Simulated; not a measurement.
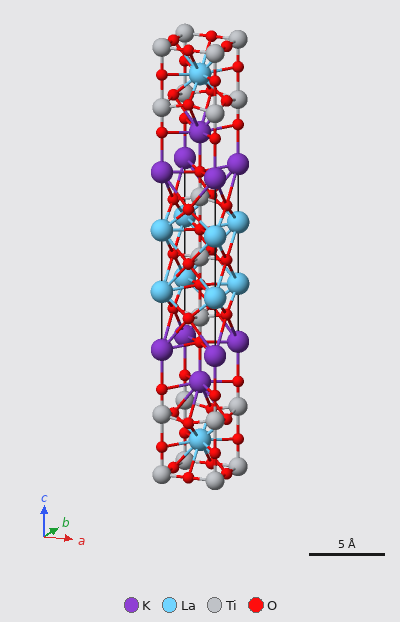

The input geometry (ball-and-stick view of the cell 2 times as large as that of the calculation, set on its symmetry axes, seen slightly off an axis).

# K₂La₂Ti₃O₁₀: band-structure calculation

- system: K₂La₂Ti₃O₁₀ (I4/mmm, 17 atoms in the cell)
- method: DFT, PBE, plane waves, PAW, no spin polarisation

The structure derives from a Materials Project entry. The geometry comes from this level: r2SCAN.

### Output
```
basis.fft_grid_basis auto: the FFT boxes are laid along the combinations [[1, 0, 1], [0, 1, 1], [0, 0, 1]] of the cell's own vectors, 3.881, 3.881 and 15.105 Å long. The dense box has 27×27×108 points. Along the cell's own vectors, as sized, it would have 108×108×108, 16.00 times as many. Of the 16 symmetry operations that the crystal satisfies within crystal.symmetry.tolerance (time reversal apart; of a slab, those that keep its plane) the dense box along the cell's own vectors carries 16, and the one as laid loses 12 of those. basis.fft_grid_basis: typed keeps the cell's own vectors: state it where this run's energies or levels are differenced outside the engine with another run's, or held beside a run that keeps those vectors.
scf.n_extra_bands = 8 over 68 filled bands (N_el = 136.0): the run solves 76 bands
Engine: dft, x86_64-unknown-linux-gnu
Pseudopotentials: kind: paw
Pseudopotential: K, paw, valence charge 9, recommended cutoff 420 eV (normal), K.paw
Pseudopotential: La, paw, valence charge 11, recommended cutoff 420 eV (normal), La.paw
Pseudopotential: Ti, paw, valence charge 12, recommended cutoff 420 eV (normal), Ti.paw
Pseudopotential: O, paw, valence charge 6, recommended cutoff 420 eV (normal), O.paw
Functional definition: PBE
  parameter kappa = 0.804
  parameter beta = 0.06672455060314922
  exchange = pbe_x(kappa = kappa, mu = beta*pi^2/3)
  correlation = pbe_c(beta = beta)
Crystal: 17 atoms, lattice volume = 223.781 Å³
Basis set: ecut = 420 eV, 4421 PW (Γ), FFT grids on a1+a3, a2+a3, a3, exchange–correlation on 54×54×216 points (8 copies of the dense FFT grid, shifted against one another)
Bands: 76, of which v1, the nominal top of the filled ones, is band 68 counted from 1 (67 counted from 0)
Symmetry: 16 space group operations
Space group: I4/mmm (ITA 139), of the structure as read, at distance tolerance 6.1e-5 Å
k-points: 102 of 1000
Non-local potential: K, projectors of the file, l = 0: 3, l = 1: 2, l = 2: 2
Non-local potential: La, projectors of the file, l = 0: 3, l = 1: 2, l = 2: 2, l = 3: 3
Non-local potential: Ti, projectors of the file, l = 0: 3, l = 1: 2, l = 2: 3, l = 3: 1
Non-local potential: O, projectors of the file, l = 0: 2, l = 1: 2, l = 2: 1
PAW form: soft (Blöchl's): semilocal exchange-correlation on the pseudo side does not see the compensation charge
PAW one-centre angular grid: K, 110 points (default); XC on 64 Gauss nodes
PAW one-centre angular grid: La, 590 points (default); XC on 64 Gauss nodes
PAW one-centre angular grid: Ti, 590 points (default); XC on 64 Gauss nodes
PAW one-centre angular grid: O, 110 points (default); XC on 64 Gauss nodes
Initial density: superposition of atomic densities (neutral atoms: chi_scale 0, normalization atom), corrected by the library's trained network
Initial wavefunctions: pseudopotential atomic-orbital guess
Functional: x = pbe(κ = 0.804, μ = 0.2195149727645171), c = pbe(β = 0.06672455060314922)
SCF iter   1: F=—  HF=-28775.801502 eV  |F-HF|=—  |Δ(HF+E_count)|=         —  Δρ=1.94e-3  dr2=4.67e-3  ethr=1.77e-3  ⟨swp⟩=6.0  Hψ=31362  notcnv=0
preconditioner: auto → Resta (q_TF=auto, 2.511 Å⁻¹)  ε∞=6.2  [insulator: Δε(μ)=2.158 eV  Ē_g=11.075 eV  σ=0.020 eV  W_gap=1.00  n_scr=70 (ndim 8)  ℏωp=25.3 eV  f_vac=0.045  D(μ)=0.00/eV (n_scr^D=0)  ε∞_Penn≈6.2]
SCF iter   2: F=—  HF=-28775.803030 eV  |F-HF|=—  |Δ(HF+E_count)|=   1.53e-3  Δρ=1.06e-3  dr2=9.91e-4  ethr=3.43e-6  ⟨swp⟩=2.8  Hψ=17084  notcnv=0  defer=218
SCF iter   3: F=—  HF=-28775.804380 eV  |F-HF|=—  |Δ(HF+E_count)|=   1.35e-3  Δρ=5.07e-4  dr2=4.99e-4  ethr=7.29e-7  ⟨swp⟩=2.0  Hψ=12766  notcnv=0  defer=218
SCF iter   4: F=—  HF=-28775.804714 eV  |F-HF|=—  |Δ(HF+E_count)|=   3.33e-4  Δρ=1.41e-4  dr2=4.39e-5  ethr=3.67e-7  ⟨swp⟩=2.0  Hψ=12007  notcnv=0  defer=218
SCF iter   5: F=—  HF=-28775.804377 eV  |F-HF|=—  |Δ(HF+E_count)|=   3.37e-4  Δρ=6.84e-5  dr2=9.24e-6  ethr=3.23e-8  ⟨swp⟩=2.0  Hψ=13861  notcnv=0  defer=218
SCF iter   6: F=—  HF=-28775.804381 eV  |F-HF|=—  |Δ(HF+E_count)|=   3.62e-6  Δρ=2.83e-5  dr2=1.50e-6  ethr=6.79e-9  ⟨swp⟩=2.0  Hψ=10647  notcnv=0  defer=218
SCF iter   7: F=—  HF=-28775.804381 eV  |F-HF|=—  |Δ(HF+E_count)|=   7.40e-7  Δρ=1.23e-5  dr2=3.19e-7  ethr=1.10e-9  ⟨swp⟩=2.0  Hψ=12785  notcnv=0  defer=218
SCF iter   8: F=-28775.804381 eV  HF=-28775.804381 eV  |F-HF|=7.49e-9  |Δ(HF+E_count)|=   5.26e-8  Δρ=4.73e-6  dr2=4.57e-8  ethr=7.35e-11  ⟨swp⟩=12.5  Hψ=34764  notcnv=0
SCF 1 converged in 8 iterations: F = -28775.804381 eV  dr2 = 4.57e-8
  greatest PAW one-centre occupation: 0.999 electrons in one spin orbital (limit 2), on the Ti atom at site 6 (counted from 0), in its partial waves of l = 0
```

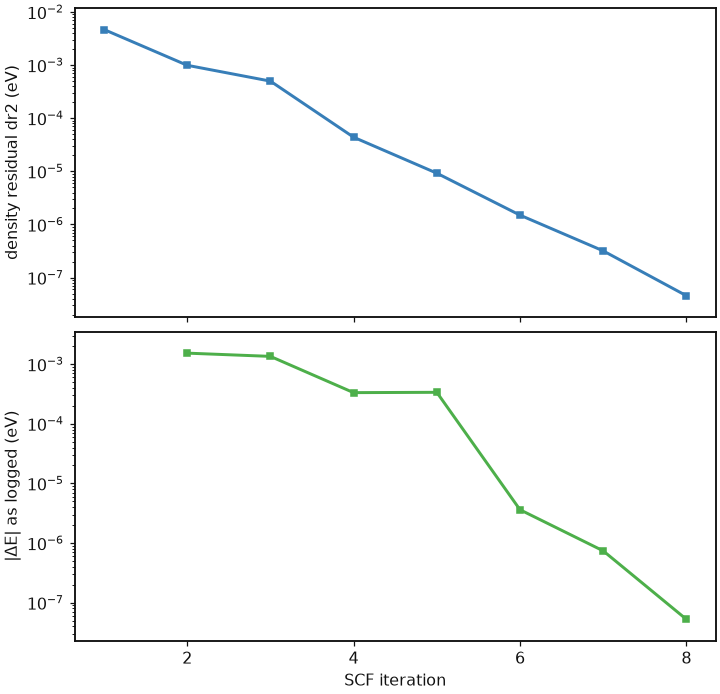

Convergence of the self-consistent field: density residual dr2 and size of the energy change against the SCF iteration. The residual falls at every step.

```
NSCF: frozen V_eff on 94 k-points
SCF converged after 8 iterations
Free energy (F): -28775.804381 eV
Harris-Foulkes:  -28775.804381 eV  (|F-HF|=7.49e-9)
Internal energy: -28775.804381 eV  (E = F + TS)
E sigma→0 (E₀):  -28775.804381 eV
Fermi energy:    10.016463 eV
--- Per-component energies (eV) ---
  E_band       = -688.138102
  E_kinetic    = 3474.535076
  E_local      = -9973.092300  (includes V_loc(G=0)·N_el)
  E_nonlocal   = 705.783202
  E_hartree    = 4049.141834
  E_xc         = -1591.341654
  E_vxc        = -1948.333891  (∫ρ·V_xc dr)
  E_paw        = -17114.210444  (= ΣΔE_a)
  E_vpaw       = -1045.337389  (= ΣTr[D̂ρ^β])
  E_aug_tail   = 0.025237  (compensation charges beyond the density's cutoff)
  E_ewald      = -8326.645332
  E_smearing   = -0.000000  (= −TS)
  E_closure    = -0.000000  (closes the sum)
  Σ components = -28775.804381   (vs F -28775.804381, Δ=0.00e0)
--- Forces (eV/Å), atoms counted from 1 ---
  atom   1  K      0.00000000    -0.00000000    -0.03252837
  atom   2  K      0.00000000     0.00000000     0.03252837
  atom   3  La     0.00000000    -0.00000000     0.02385025
  atom   4  La    -0.00000000     0.00000000    -0.02385025
  atom   5  Ti    -0.00000000     0.00000000    -0.19780487
  atom   6  Ti    -0.00000000    -0.00000000     0.19780487
  atom   7  Ti     0.00000000     0.00000000    -0.00000000
  atom   8  O      0.00000000    -0.00000000    -0.35070391
  atom   9  O      0.00000000     0.00000000     0.35070391
  atom  10  O      0.00000000     0.00000000     0.03358254
  atom  11  O      0.00000000     0.00000000     0.03358254
  atom  12  O      0.00000000     0.00000000    -0.03358254
  atom  13  O      0.00000000    -0.00000000    -0.03358254
  atom  14  O      0.00000000    -0.00000000    -0.12829208
  atom  15  O      0.00000000     0.00000000    -0.00000000
  atom  16  O      0.00000000     0.00000000    -0.00000000
  atom  17  O      0.00000000    -0.00000000     0.12829208
  max |Σ_I F_I| component: 7.82e-20 eV/Å
--- Stress (GPa, compression-positive) ---
        3.039514       0.000000       0.000000
        0.000000       3.039514      -0.000000
       -0.000000      -0.000000       3.560231
  P = ⅓ Tr σ = 3.2131 GPa (32.131 kbar)
--- Band table (eV; the first three rows and the last of 102) ---
  k-point 0: bands = ["-47.0792", "-46.8501", "-46.8501", "-23.3912", "-23.3912", "-23.3832", "-23.2277", "-23.2261", "-23.1386", "-23.1386", "-23.1386", "-23.1386", "-21.5215", "-21.5028", "-19.0205", "-18.9617", "-8.7749", "-8.5028", "-8.3010", "-7.5344", "-7.3424", "-7.3399", "-7.1178", "-6.9120", "-6.5375", "-6.5314", "-5.0535", "-5.0535", "-5.0349", "-5.0349", "-4.5512", "-4.3125", "-2.6831", "-2.5038", "-2.5038", "-2.3736", "-2.3736", "-2.3733", "5.1804", "5.7662", "5.7662", "5.8353", "5.8738", "5.8738", "6.1171", "6.1171", "6.5368", "6.5447", "6.8043", "6.9217", "6.9217", "7.1645", "7.1798", "7.3503", "7.4163", "7.4580", "7.4580", "7.7113", "7.7113", "7.8149", "7.8149", "8.1915", "8.1915", "8.4017", "8.4017", "8.7815", "8.7868", "8.7868", "11.0701", "11.4024", "11.4057", "12.1018", "12.1018", "12.8722", "13.0083", "13.3865"]
  k-point 1: bands = ["-47.0789", "-46.8498", "-46.8498", "-23.3994", "-23.3986", "-23.3815", "-23.2265", "-23.2250", "-23.1458", "-23.1458", "-23.1451", "-23.1451", "-21.5084", "-21.4923", "-19.0138", "-18.9605", "-8.6594", "-8.4467", "-8.3125", "-7.5277", "-7.3803", "-7.3654", "-7.1550", "-7.0105", "-6.5636", "-6.5617", "-5.0205", "-5.0121", "-4.8907", "-4.8756", "-4.5630", "-4.3782", "-2.6727", "-2.5295", "-2.4549", "-2.3914", "-2.3876", "-2.3511", "5.1295", "5.4978", "5.6681", "5.7648", "5.7827", "5.8216", "5.8799", "6.0655", "6.2762", "6.3485", "6.7661", "6.9223", "7.0593", "7.0783", "7.2083", "7.2693", "7.4122", "7.5215", "7.5787", "7.7068", "7.7535", "7.7934", "7.8392", "7.8514", "8.0000", "8.0055", "8.3449", "8.3759", "8.6015", "8.8696", "11.4545", "11.6943", "11.7066", "12.1398", "12.1490", "12.9723", "13.1000", "13.1407"]
  k-point 2: bands = ["-47.0782", "-46.8491", "-46.8491", "-23.4200", "-23.4179", "-23.3774", "-23.2235", "-23.2223", "-23.1637", "-23.1637", "-23.1622", "-23.1622", "-21.4761", "-21.4652", "-18.9965", "-18.9578", "-8.3541", "-8.3089", "-8.3076", "-7.5737", "-7.4759", "-7.3593", "-7.1535", "-7.1050", "-6.6023", "-6.5987", "-4.9858", "-4.9108", "-4.8605", "-4.7085", "-4.5040", "-4.4439", "-2.6374", "-2.5961", "-2.4379", "-2.4273", "-2.3770", "-2.3549", "4.9315", "5.0670", "5.1946", "5.6699", "5.6767", "5.6868", "5.7000", "5.8647", "5.9822", "6.1822", "6.2902", "6.5872", "6.6587", "6.8040", "6.9668", "7.0927", "7.1339", "7.3001", "7.4889", "7.6760", "7.7156", "7.8300", "7.8848", "7.9792", "8.0754", "8.0797", "8.1019", "8.2827", "8.3412", "8.7825", "12.1055", "12.2176", "12.3099", "12.3750", "12.4276", "12.8875", "12.9129", "13.0991"]
  k-point 101: bands = ["-47.0792", "-46.8501", "-46.8501", "-23.3912", "-23.3912", "-23.3832", "-23.2276", "-23.2262", "-23.1386", "-23.1386", "-23.1386", "-23.1386", "-21.5215", "-21.5028", "-19.0205", "-18.9617", "-8.7758", "-8.4996", "-8.3036", "-7.5344", "-7.3424", "-7.3399", "-7.1160", "-6.9132", "-6.5541", "-6.5148", "-5.0535", "-5.0535", "-5.0349", "-5.0349", "-4.5533", "-4.3102", "-2.6834", "-2.5038", "-2.5038", "-2.3736", "-2.3736", "-2.3735", "5.2216", "5.7650", "5.7653", "5.7653", "5.8753", "5.8753", "6.1170", "6.1170", "6.5349", "6.5456", "6.8033", "6.9191", "6.9191", "7.0687", "7.1970", "7.4166", "7.4744", "7.4744", "7.5190", "7.6910", "7.6910", "7.8199", "7.8199", "8.1889", "8.1889", "8.4068", "8.4068", "8.7115", "8.7858", "8.7858", "11.0701", "11.4018", "11.4063", "12.1044", "12.1044", "12.8702", "13.0106", "13.3667"]
```

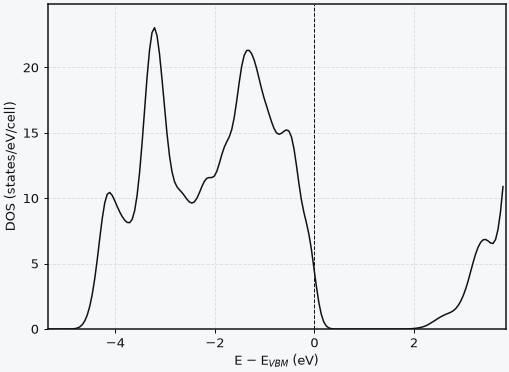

Density of states (the curve is built from the levels of the k mesh with Gaussians 0.3 eV wide, which also blur the band edges), with energies from the valence-band top. There is a gap of 2.14 eV on the k-point mesh. Small ripples come from the finite k-point mesh.

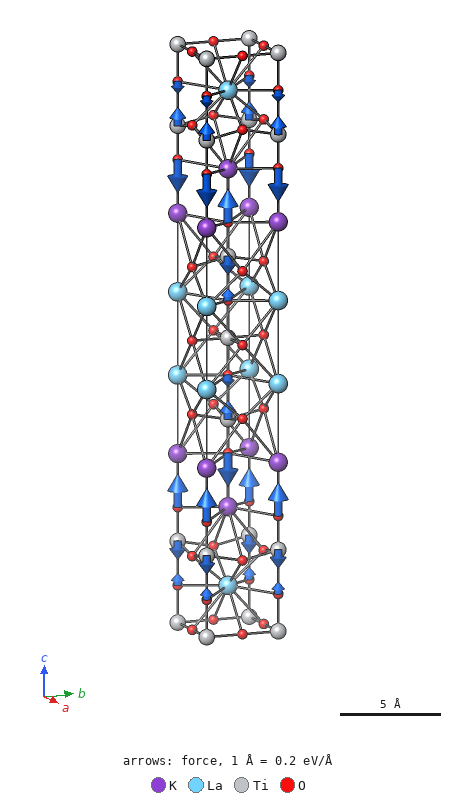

Forces on the atoms as blue arrows (ball-and-stick view of the cell 2 times as large as that of the calculation, set on its symmetry axes, seen slightly off an axis); the smallest are left out. The largest act on O8, O9 (0.35 eV/Å); Ti5, Ti6 (0.20 eV/Å); O14, O17 (0.13 eV/Å). Atoms are counted from 1 in the order of the input and aren't labelled in the picture. The geometry is not a stationary point of this energy.

The run was set up as follows.

### Input file
```yaml
crystal:
  lattice:
    - [-1.9407416141, 1.9407416141, 14.8534868029]
    - [1.9407416141, -1.9407416141, 14.8534868029]
    - [1.9407416141, 1.9407416141, -14.8534868029]
  atoms:
    - { symbol: K, position: [0.2921819594, 0.2921819594, 0.0] }
    - { symbol: K, position: [0.7078180406, 0.7078180406, 0.0] }
    - { symbol: La, position: [0.4281778304, 0.4281778304, 0.0] }
    - { symbol: La, position: [0.5718221696, 0.5718221696, 0.0] }
    - { symbol: Ti, position: [0.1408577375, 0.1408577375, 0.0] }
    - { symbol: Ti, position: [0.8591422625, 0.8591422625, 0.0] }
    - { symbol: Ti, position: [0.0, 0.0, 0.0] }
    - { symbol: O, position: [0.8005330555, 0.8005330555, 0.0] }
    - { symbol: O, position: [0.1994669445, 0.1994669445, 0.0] }
    - { symbol: O, position: [0.3725097892, 0.8725097892, 0.5] }
    - { symbol: O, position: [0.8725097892, 0.3725097892, 0.5] }
    - { symbol: O, position: [0.6274902108, 0.1274902108, 0.5] }
    - { symbol: O, position: [0.1274902108, 0.6274902108, 0.5] }
    - { symbol: O, position: [0.9355444282, 0.9355444282, 0.0] }
    - { symbol: O, position: [0.0, 0.5, 0.5] }
    - { symbol: O, position: [0.5, 0.0, 0.5] }
    - { symbol: O, position: [0.0644555718, 0.0644555718, 0.0] }
kpoints:
  mp_grid: { grid: [10, 10, 10] }
  band_path:
    path:
      - [[0.0, 0.0, 0.0], [1.519488247718e-17, 1.340817875937e-17, 0.5], [0.25, 0.25, 0.25], [9.057204179557e-18, 0.5, -9.057204179557e-18], [0.0, 0.0, 0.0], [0.5, 0.5, -0.5], [0.2542679430507, 0.7457320569493, -0.2542679430507]]
      - [[-0.2542679430507, 0.2542679430507, 0.2542679430507], [0.0, 0.0, 0.0]]
      - [[1.519488247718e-17, 1.340817875937e-17, 0.5], [-0.008535886101423, 0.008535886101423, 0.5]]
      - [[0.5, 0.5, -0.008535886101423], [0.5, 0.5, -0.5]]
    npoints: 10
hamiltonian:
  xc: pbe
scf:
  occupations: { method: fermi_dirac, width: 0.02 }
  n_extra_bands: 8
output:
  forces: true
  stress: true
  eigenvalues: true
```

### Results in brief

| quantity | value |
| --- | --- |
| outcome | converged |
| space group (tolerance 0.01 Å) | I4/mmm (139) |
| electrons treated | 136 |
| free energy | −28775.8044 eV |
| Fermi energy | 10.016 eV |
| gap on the k-point mesh | 2.14 eV |
| pressure | 3.21 GPa |
| largest force (length of the vector) | 0.351 eV/Å |
| hardware | 1 × NVIDIA H100 80GB HBM3, 2 threads of AMD EPYC (Zen 3), 1656 GiB of memory available, shared host |
| wall time | 32 s (CPU time 30 s) |
| peak memory | 1.3 GiB |
